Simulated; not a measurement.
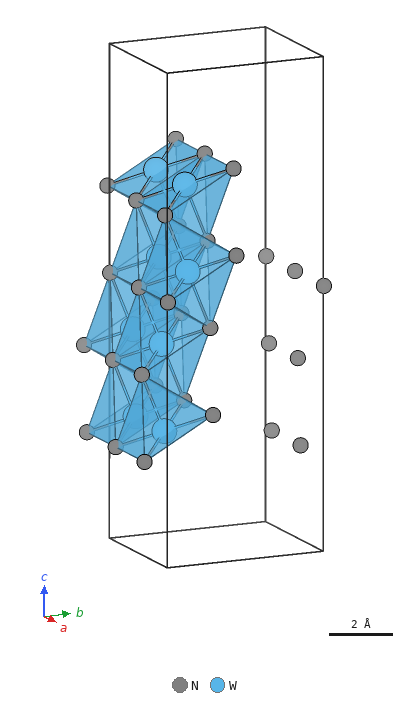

The starting structure (polyhedral view of the 2 × 1 repeat of the cell, with the vacuum cut short, seen slightly off an axis; polyhedra are completed across the faces of the cell). An atom can appear more than once, as a periodic image.

**Geometry relaxation of WN2 (part 1 of 3)**

System: WN2 (slab, 12 atoms in the cell).
Method: DFT PBE, scalar-relativistic, plane waves, PAW, no spin polarisation.

The structure derives from an entry of the Crystallography Open Database. The input holds or restrains some coordinates. It belongs to a series of runs on one base structure; here: clean slab, lower half held.

What the program printed:
```
Warning: crystal.symmetry: narrowed to the stabiliser of the k-point mesh — unitary ops 2 → 1; excluded 1 operation that carries a point of the 10×5×1 mesh (shift [0, 0, 0]) off the mesh (the run samples exactly the mesh kpoints.mp_grid names, as under crystal.symmetry.detect: false, and its converged state has the mesh's symmetry, not the crystal's; ε∞, the Born charges and the force constants of a linear response (`dielectric:` by the response, `phonons.method: dfpt`) are averaged over those of the crystal's operations that the state keeps within a tolerance, where `mesh_tensors`, `unaveraged_element` or `gamma_mean_max_change_ev_ang2` stands beside them; a row that `dielectric.field_direction` solves alone is averaged likewise, with nothing beside; a Γ-centred mesh of equal divisions is mapped onto itself by every operation and keeps the whole group, as does a half-shifted one under kpoints.further_shifts: images)
Engine: dft, x86_64-unknown-linux-gnu
Pseudopotentials: kind: paw
Pseudopotential: N, paw, valence charge 5, recommended cutoff 420 eV (normal), N.paw
Pseudopotential: W, paw, valence charge 14, recommended cutoff 420 eV (normal), W.paw
Functional definition: PBE
  parameter kappa = 0.804
  parameter beta = 0.06672455060314922
  exchange = pbe_x(kappa = kappa, mu = beta*pi^2/3)
  correlation = pbe_c(beta = beta)
Crystal: 12 atoms, lattice volume = 455.610 Å³
Basis set: ecut = 420 eV, 8797 PW (Γ), exchange–correlation on 48×80×360 points (8 copies of the dense FFT grid, shifted against one another)
Bands: 60, of which v1, the nominal top of the filled ones, is band 48 counted from 1 (47 counted from 0)
Symmetry: 1 space group operations
k-points: 26 of 50 (time reversal used)
Non-local potential: N, projectors of the file, l = 0: 2, l = 1: 2, l = 2: 1
Non-local potential: W, projectors of the file, l = 0: 3, l = 1: 2, l = 2: 2, l = 3: 1
PAW form: soft (Blöchl's): semilocal exchange-correlation on the pseudo side does not see the compensation charge
PAW one-centre angular grid: N, 110 points (default); XC on 64 Gauss nodes
PAW one-centre angular grid: W, 590 points (default); XC on 64 Gauss nodes
Initial density: superposition of atomic densities (neutral atoms: chi_scale 0, normalization atom), corrected by the library's trained network
Initial wavefunctions: pseudopotential atomic-orbital guess
Functional: x = pbe(κ = 0.804, μ = 0.2195149727645171), c = pbe(β = 0.06672455060314922)
SCF iter   1: F=—  HF=-44606.899726 eV  |F-HF|=—  |Δ(HF+E_count)|=         —  Δρ=9.27e-3  dr2=1.03e0  ethr=1.77e-3  p=0.000 e·Å  D=3.60e-11 V/Å  ΔV_dip=-0.00 eV  dr2_dipole=3.03e-7  V_vac-E_F(+/−)=5.22/5.22 eV  ⟨swp⟩=6.9  Hψ=6719  notcnv=0  defer=3
efield: sawtooth ramp at fractional position 0.9800 (placed from the atoms, in the widest stretch of the axis that holds none; the zero of the levels goes with the place), width 0.0400; the density the first Hamiltonian is built on has a dipole p = 0.000 e·Å; the dipole correction subtracts the counter field D = 3.60e-11 V/Å, which shifts the + side's vacuum level by -0.00 eV against the − side's; the planar-averaged density in the ramp window peaks in size at 5.7e-6 e/Å³
preconditioner: auto → Resta (q_TF=auto, 2.105 Å⁻¹)  ε∞=3.9  [insulator: Δε(μ)=0.692 eV  Ē_g=8.126 eV  σ=0.050 eV  W_gap=1.00  n_scr=46 (ndim 8)  ℏωp=13.9 eV  f_vac=0.615  D(μ)=0.00/eV (n_scr^D=0)  ε∞_Penn≈3.9  vacuum switching on, ρ_ref=4.8e-3 e/Å³]
SCF iter   2: F=—  HF=-44606.933142 eV  |F-HF|=—  |Δ(HF+E_count)|=   3.34e-2  Δρ=1.23e-2  dr2=1.80e0  ethr=1.07e-3  p=0.000 e·Å  D=6.82e-5 V/Å  ΔV_dip=-0.00 eV  dr2_dipole=5.39e-6  V_vac-E_F(+/−)=5.57/5.57 eV  ⟨swp⟩=2.2  Hψ=2601  notcnv=0  defer=196
SCF iter   3: F=—  HF=-44606.789041 eV  |F-HF|=—  |Δ(HF+E_count)|=   1.44e-1  Δρ=3.46e-3  dr2=3.81e-2  ethr=1.07e-3  p=-0.000 e·Å  D=-2.06e-5 V/Å  ΔV_dip=0.00 eV  dr2_dipole=2.74e-7  V_vac-E_F(+/−)=5.45/5.45 eV  ⟨swp⟩=2.0  Hψ=1781  notcnv=0  defer=196
SCF iter   4: F=—  HF=-44606.788935 eV  |F-HF|=—  |Δ(HF+E_count)|=   1.06e-4  Δρ=1.90e-3  dr2=2.88e-2  ethr=3.96e-5  p=0.000 e·Å  D=1.32e-4 V/Å  ΔV_dip=-0.00 eV  dr2_dipole=1.22e-5  V_vac-E_F(+/−)=5.49/5.49 eV  ⟨swp⟩=2.0  Hψ=2582  notcnv=0  defer=199
SCF iter   5: F=—  HF=-44606.786474 eV  |F-HF|=—  |Δ(HF+E_count)|=   2.46e-3  Δρ=6.32e-4  dr2=3.14e-3  ethr=3.00e-5  p=-0.000 e·Å  D=-1.38e-4 V/Å  ΔV_dip=0.00 eV  dr2_dipole=1.39e-5  V_vac-E_F(+/−)=5.51/5.51 eV  ⟨swp⟩=2.0  Hψ=1872  notcnv=0  defer=199
SCF iter   6: F=—  HF=-44606.786128 eV  |F-HF|=—  |Δ(HF+E_count)|=   3.46e-4  Δρ=3.13e-4  dr2=7.52e-4  ethr=3.27e-6  p=0.001 e·Å  D=3.45e-4 V/Å  ΔV_dip=-0.01 eV  dr2_dipole=8.49e-5  V_vac-E_F(+/−)=5.50/5.51 eV  ⟨swp⟩=2.0  Hψ=2067  notcnv=0  defer=199
SCF iter   7: F=—  HF=-44606.786191 eV  |F-HF|=—  |Δ(HF+E_count)|=   6.30e-5  Δρ=2.22e-4  dr2=9.75e-4  ethr=7.84e-7  p=-0.001 e·Å  D=-5.63e-4 V/Å  ΔV_dip=0.01 eV  dr2_dipole=2.27e-4  V_vac-E_F(+/−)=5.51/5.49 eV  ⟨swp⟩=2.0  Hψ=2039  notcnv=0  defer=199
SCF iter   8: F=—  HF=-44606.786144 eV  |F-HF|=—  |Δ(HF+E_count)|=   4.72e-5  Δρ=1.25e-4  dr2=2.76e-4  ethr=7.84e-7  p=0.000 e·Å  D=1.88e-4 V/Å  ΔV_dip=-0.00 eV  dr2_dipole=2.26e-5  V_vac-E_F(+/−)=5.50/5.50 eV  ⟨swp⟩=1.5  Hψ=1543  notcnv=0  defer=199
SCF iter   9: F=-44606.786124 eV  HF=-44606.786124 eV  |F-HF|=2.56e-7  |Δ(HF+E_count)|=   1.94e-5  Δρ=3.73e-5  dr2=5.24e-6  ethr=2.34e-8  p=0.000 e·Å  D=1.20e-5 V/Å  ΔV_dip=-0.00 eV  dr2_dipole=8.28e-8  V_vac-E_F(+/−)=5.51/5.51 eV  ⟨swp⟩=21.0  Hψ=17427  notcnv=0
SCF 1 converged in 9 iterations: F = -44606.786124 eV  dr2 = 5.24e-6
  greatest PAW one-centre occupation: 1.000 electrons in one spin orbital (limit 2), on the W atom at site 7 (counted from 0), in its partial waves of l = 0
relax step   1: F+E_penalty+E_count = -44606.78612398 eV  Δ(F+E_penalty+E_count) = +0.000e0 eV  max|allowed force component| = 4.745e0 eV/Å  Δτ_max = 0.0000 Å  (9 SCF iters, dr2 threshold 2.25e-5 eV, accepted)
Initial density: handed on by an earlier stage of this run
Initial wavefunctions: those handed on with the density
iter 1 solved again at ethr=5.57e-4 eV; its pass at ethr=3.10e-3 eV (dr2=5.34e-1 eV) is discarded
SCF iter   1: F=—  HF=-44607.704520 eV  |F-HF|=—  |Δ(HF+E_count)|=         —  Δρ=1.22e-2  dr2=5.41e-1  ethr=5.57e-4  p=0.000 e·Å  D=1.21e-5 V/Å  ΔV_dip=-0.00 eV  dr2_dipole=5.34e-2  V_vac-E_F(+/−)=5.56/5.56 eV  ⟨swp⟩=1.7  Hψ=6137  notcnv=0  defer=149
efield: sawtooth ramp at fractional position 0.9800 (handed on by an earlier solve), width 0.0400; the density the first Hamiltonian is built on has a dipole p = 0.000 e·Å; the dipole correction subtracts the counter field D = 1.21e-5 V/Å, which shifts the + side's vacuum level by -0.00 eV against the − side's; the planar-averaged density in the ramp window peaks in size at 3.4e-7 e/Å³
preconditioner: auto → Resta (q_TF=auto, 2.105 Å⁻¹)  ε∞=3.8  [insulator: Δε(μ)=0.590 eV  Ē_g=8.267 eV  σ=0.050 eV  W_gap=1.00  n_scr=46 (ndim 8)  ℏωp=13.9 eV  f_vac=0.618  D(μ)=0.00/eV (n_scr^D=0)  ε∞_Penn≈3.8  vacuum switching on, ρ_ref=5.0e-3 e/Å³]
SCF iter   2: F=—  HF=-44607.657187 eV  |F-HF|=—  |Δ(HF+E_count)|=   4.73e-2  Δρ=8.21e-3  dr2=7.18e-1  ethr=5.57e-4  p=-0.083 e·Å  D=-3.29e-2 V/Å  ΔV_dip=0.86 eV  dr2_dipole=2.17e-1  V_vac-E_F(+/−)=6.16/5.30 eV  ⟨swp⟩=2.8  Hψ=2231  notcnv=0  defer=149
SCF iter   3: F=—  HF=-44607.630435 eV  |F-HF|=—  |Δ(HF+E_count)|=   2.68e-2  Δρ=5.73e-3  dr2=4.79e-1  ethr=5.57e-4  p=0.011 e·Å  D=4.49e-3 V/Å  ΔV_dip=-0.12 eV  dr2_dipole=2.02e-1  V_vac-E_F(+/−)=5.53/5.65 eV  ⟨swp⟩=2.2  Hψ=2404  notcnv=0  defer=169
SCF iter   4: F=—  HF=-44607.598033 eV  |F-HF|=—  |Δ(HF+E_count)|=   3.24e-2  Δρ=3.54e-3  dr2=1.07e-1  ethr=4.99e-4  p=-0.037 e·Å  D=-1.47e-2 V/Å  ΔV_dip=0.39 eV  dr2_dipole=4.09e-7  V_vac-E_F(+/−)=5.88/5.49 eV  ⟨swp⟩=2.1  Hψ=1777  notcnv=0  defer=175
SCF iter   5: F=—  HF=-44607.587361 eV  |F-HF|=—  |Δ(HF+E_count)|=   1.07e-2  Δρ=1.06e-3  dr2=5.25e-3  ethr=1.12e-4  p=-0.039 e·Å  D=-1.56e-2 V/Å  ΔV_dip=0.41 eV  dr2_dipole=8.57e-5  V_vac-E_F(+/−)=5.94/5.53 eV  ⟨swp⟩=2.2  Hψ=1979  notcnv=0  defer=182
SCF iter   6: F=—  HF=-44607.587051 eV  |F-HF|=—  |Δ(HF+E_count)|=   3.10e-4  Δρ=5.27e-4  dr2=1.50e-3  ethr=5.47e-6  p=-0.042 e·Å  D=-1.67e-2 V/Å  ΔV_dip=0.44 eV  dr2_dipole=3.94e-6  V_vac-E_F(+/−)=5.97/5.53 eV  ⟨swp⟩=2.0  Hψ=2134  notcnv=0  defer=181
SCF iter   7: F=—  HF=-44607.587201 eV  |F-HF|=—  |Δ(HF+E_count)|=   1.50e-4  Δρ=1.96e-4  dr2=4.20e-4  ethr=1.56e-6  p=-0.044 e·Å  D=-1.74e-2 V/Å  ΔV_dip=0.46 eV  dr2_dipole=1.93e-5  V_vac-E_F(+/−)=5.99/5.53 eV  ⟨swp⟩=2.0  Hψ=2077  notcnv=0  defer=181
SCF iter   8: F=-44607.587177 eV  HF=-44607.587188 eV  |F-HF|=1.11e-5  |Δ(HF+E_count)|=   1.30e-5  Δρ=9.34e-5  dr2=4.70e-5  ethr=1.04e-7  p=-0.045 e·Å  D=-1.77e-2 V/Å  ΔV_dip=0.46 eV  dr2_dipole=1.31e-6  V_vac-E_F(+/−)=6.00/5.53 eV  ⟨swp⟩=21.9  Hψ=18406  notcnv=0
SCF 2 converged in 8 iterations: F = -44607.587177 eV  dr2 = 4.70e-5
  greatest PAW one-centre occupation: 1.000 electrons in one spin orbital (limit 2), on the W atom at site 1 (counted from 0), in its partial waves of l = 0
relax step   2: F+E_penalty+E_count = -44607.58717656 eV  Δ(F+E_penalty+E_count) = -8.011e-1 eV  max|allowed force component| = 2.626e0 eV/Å  Δτ_max = 0.1785 Å  (8 SCF iters, dr2 threshold 1.00e-4 eV, accepted)
[... from here on the SCF iterations and repeated set-up lines of each step are left out, up to the last step ...]
SCF 3 converged in 8 iterations: F = -44607.860226 eV  dr2 = 2.55e-5
relax step   3: F+E_penalty+E_count = -44607.86022617 eV  Δ(F+E_penalty+E_count) = -2.730e-1 eV  max|allowed force component| = 1.703e0 eV/Å  Δτ_max = 0.1911 Å  (8 SCF iters, dr2 threshold 1.00e-4 eV, accepted)
SCF 4 converged in 7 iterations: F = -44607.974300 eV  dr2 = 3.79e-5
relax step   4: F+E_penalty+E_count = -44607.97430033 eV  Δ(F+E_penalty+E_count) = -1.141e-1 eV  max|allowed force component| = 7.866e-1 eV/Å  Δτ_max = 0.0619 Å  (7 SCF iters, dr2 threshold 1.00e-4 eV, accepted)
SCF 5 converged in 7 iterations: F = -44608.032723 eV  dr2 = 4.23e-5
relax step   5: F+E_penalty+E_count = -44608.03272307 eV  Δ(F+E_penalty+E_count) = -5.842e-2 eV  max|allowed force component| = 3.001e-1 eV/Å  Δτ_max = 0.2000 Å  (7 SCF iters, dr2 threshold 1.00e-4 eV, accepted)
SCF 6 converged in 8 iterations: F = -44608.041286 eV  dr2 = 3.96e-6
relax step   6: F+E_penalty+E_count = -44608.04128560 eV  Δ(F+E_penalty+E_count) = -8.563e-3 eV  max|allowed force component| = 1.182e-1 eV/Å  Δτ_max = 0.0844 Å  (8 SCF iters, dr2 threshold 1.31e-5 eV, accepted)
SCF 7 converged in 8 iterations: F = -44608.043036 eV  dr2 = 1.04e-6
relax step   7: F+E_penalty+E_count = -44608.04303574 eV  Δ(F+E_penalty+E_count) = -1.750e-3 eV  max|allowed force component| = 2.673e-2 eV/Å  Δτ_max = 0.0344 Å  (8 SCF iters, dr2 threshold 2.03e-6 eV, accepted)
SCF 8 converged in 5 iterations: F = -44608.043036 eV  dr2 = 1.06e-8
relax step   8: F+E_penalty+E_count = -44608.04303604 eV  Δ(F+E_penalty+E_count) = -2.985e-7 eV  max|allowed force component| = 2.694e-2 eV/Å  Δτ_max = 0.0000 Å  (5 SCF iters, accepted)
SCF 9 converged in 11 iterations: F = -44608.044368 eV  dr2 = 8.66e-8
relax step   9: F+E_penalty+E_count = -44608.04436771 eV  Δ(F+E_penalty+E_count) = -1.332e-3 eV  max|allowed force component| = 3.053e-2 eV/Å  Δτ_max = 0.0697 Å  (11 SCF iters, accepted)
SCF 10 converged in 10 iterations: F = -44608.018703 eV  dr2 = 1.89e-7
relax step  10: F+E_penalty+E_count = -44608.01870320 eV  Δ(F+E_penalty+E_count) = +2.566e-2 eV  max|allowed force component| = 9.717e-1 eV/Å  Δτ_max = 0.0571 Å  (10 SCF iters, dr2 threshold 9.32e-7 eV, rejected (line search))
SCF iter   1: F=—  HF=-44608.054463 eV  |F-HF|=—  |Δ(HF+E_count)|=         —  Δρ=2.13e-3  dr2=4.42e-2  ethr=2.57e-4  p=-0.009 e·Å  D=-3.47e-3 V/Å  ΔV_dip=0.09 eV  dr2_dipole=3.70e-3  V_vac-E_F(+/−)=5.52/5.43 eV  ⟨swp⟩=3.7  Hψ=3075  notcnv=0  defer=194
efield: sawtooth ramp at fractional position 0.9800 (handed on by an earlier solve), width 0.0400; the density the first Hamiltonian is built on has a dipole p = -0.009 e·Å; the dipole correction subtracts the counter field D = -3.47e-3 V/Å, which shifts the + side's vacuum level by +0.09 eV against the − side's; the planar-averaged density in the ramp window peaks in size at 1.5e-6 e/Å³
preconditioner: auto → Resta (q_TF=auto, 2.105 Å⁻¹)  ε∞=3.8  [insulator: Δε(μ)=0.754 eV  Ē_g=8.318 eV  σ=0.050 eV  W_gap=1.00  n_scr=46 (ndim 8)  ℏωp=13.9 eV  f_vac=0.612  D(μ)=0.00/eV (n_scr^D=0)  ε∞_Penn≈3.8  vacuum switching on, ρ_ref=5.0e-3 e/Å³]
SCF iter   2: F=—  HF=-44608.048842 eV  |F-HF|=—  |Δ(HF+E_count)|=   5.62e-3  Δρ=1.53e-3  dr2=3.49e-2  ethr=4.60e-5  p=0.011 e·Å  D=4.55e-3 V/Å  ΔV_dip=-0.12 eV  dr2_dipole=8.58e-3  V_vac-E_F(+/−)=5.33/5.45 eV  ⟨swp⟩=2.2  Hψ=2377  notcnv=0  defer=182
SCF iter   3: F=—  HF=-44608.046305 eV  |F-HF|=—  |Δ(HF+E_count)|=   2.54e-3  Δρ=9.37e-4  dr2=1.17e-2  ethr=3.63e-5  p=-0.007 e·Å  D=-2.70e-3 V/Å  ΔV_dip=0.07 eV  dr2_dipole=3.56e-3  V_vac-E_F(+/−)=5.49/5.42 eV  ⟨swp⟩=2.2  Hψ=2066  notcnv=0  defer=182
SCF iter   4: F=—  HF=-44608.045295 eV  |F-HF|=—  |Δ(HF+E_count)|=   1.01e-3  Δρ=4.98e-4  dr2=3.35e-3  ethr=1.21e-5  p=0.000 e·Å  D=7.11e-5 V/Å  ΔV_dip=-0.00 eV  dr2_dipole=1.76e-5  V_vac-E_F(+/−)=5.44/5.44 eV  ⟨swp⟩=2.0  Hψ=1863  notcnv=0  defer=182
SCF iter   5: F=—  HF=-44608.044939 eV  |F-HF|=—  |Δ(HF+E_count)|=   3.55e-4  Δρ=2.16e-4  dr2=2.79e-4  ethr=3.48e-6  p=-0.000 e·Å  D=-9.00e-5 V/Å  ΔV_dip=0.00 eV  dr2_dipole=2.85e-5  V_vac-E_F(+/−)=5.43/5.43 eV  ⟨swp⟩=2.0  Hψ=1917  notcnv=0  defer=182
SCF iter   6: F=—  HF=-44608.044905 eV  |F-HF|=—  |Δ(HF+E_count)|=   3.46e-5  Δρ=1.03e-4  dr2=3.36e-5  ethr=2.90e-7  p=0.000 e·Å  D=1.85e-4 V/Å  ΔV_dip=-0.00 eV  dr2_dipole=1.51e-6  V_vac-E_F(+/−)=5.43/5.43 eV  ⟨swp⟩=2.0  Hψ=2215  notcnv=0  defer=182
SCF iter   7: F=—  HF=-44608.044657 eV  |F-HF|=—  |Δ(HF+E_count)|=   2.48e-4  Δρ=5.86e-5  dr2=1.96e-5  ethr=3.50e-8  p=0.001 e·Å  D=3.38e-4 V/Å  ΔV_dip=-0.01 eV  dr2_dipole=2.12e-9  V_vac-E_F(+/−)=5.42/5.43 eV  ⟨swp⟩=2.0  Hψ=2195  notcnv=0  defer=177
SCF iter   8: F=—  HF=-44608.044656 eV  |F-HF|=—  |Δ(HF+E_count)|=   6.49e-7  Δρ=1.35e-5  dr2=1.08e-6  ethr=2.04e-8  p=0.001 e·Å  D=3.67e-4 V/Å  ΔV_dip=-0.01 eV  dr2_dipole=1.67e-8  V_vac-E_F(+/−)=5.42/5.43 eV  ⟨swp⟩=2.0  Hψ=2009  notcnv=0  defer=177
SCF iter   9: F=—  HF=-44608.044656 eV  |F-HF|=—  |Δ(HF+E_count)|=   2.74e-7  Δρ=9.88e-6  dr2=5.29e-7  ethr=1.13e-9  p=0.001 e·Å  D=3.64e-4 V/Å  ΔV_dip=-0.01 eV  dr2_dipole=5.70e-16  V_vac-E_F(+/−)=5.42/5.43 eV  ⟨swp⟩=2.3  Hψ=2206  notcnv=0  defer=177
SCF iter  10: F=—  HF=-44608.044656 eV  |F-HF|=—  |Δ(HF+E_count)|=   3.14e-8  Δρ=5.92e-6  dr2=1.73e-7  ethr=5.51e-10  p=0.001 e·Å  D=3.66e-4 V/Å  ΔV_dip=-0.01 eV  dr2_dipole=7.19e-10  V_vac-E_F(+/−)=5.42/5.43 eV  ⟨swp⟩=2.0  Hψ=2023  notcnv=0  defer=177
SCF iter  11: F=-44608.044656 eV  HF=-44608.044656 eV  |F-HF|=5.93e-9  |Δ(HF+E_count)|=   3.08e-8  Δρ=2.51e-6  dr2=3.28e-8  ethr=1.04e-10  p=0.001 e·Å  D=3.66e-4 V/Å  ΔV_dip=-0.01 eV  dr2_dipole=1.30e-9  V_vac-E_F(+/−)=5.42/5.43 eV  ⟨swp⟩=18.9  Hψ=13666  notcnv=0
SCF 11 converged in 11 iterations: F = -44608.044656 eV  dr2 = 3.28e-8
relax step  11: F+E_penalty+E_count = -44608.04465621 eV  Δ(F+E_penalty+E_count) = -2.885e-4 eV  max|allowed force component| = 2.694e-2 eV/Å  Δτ_max = 0.0266 Å  (11 SCF iters, accepted)
```

Timing: a run of the PBE relaxation behind this (12 atoms in its input) needed 9.7 min of wall time on 2 threads of Arm Neoverse V1, with a peak memory of 1 GiB. Launch command: `dft run input.yaml --threads 2 --pin off --max-ram 5120MiB --backend cpu --events-out ev --progress --plain --runs-dir out`. The host was shared, and the program was a development build.
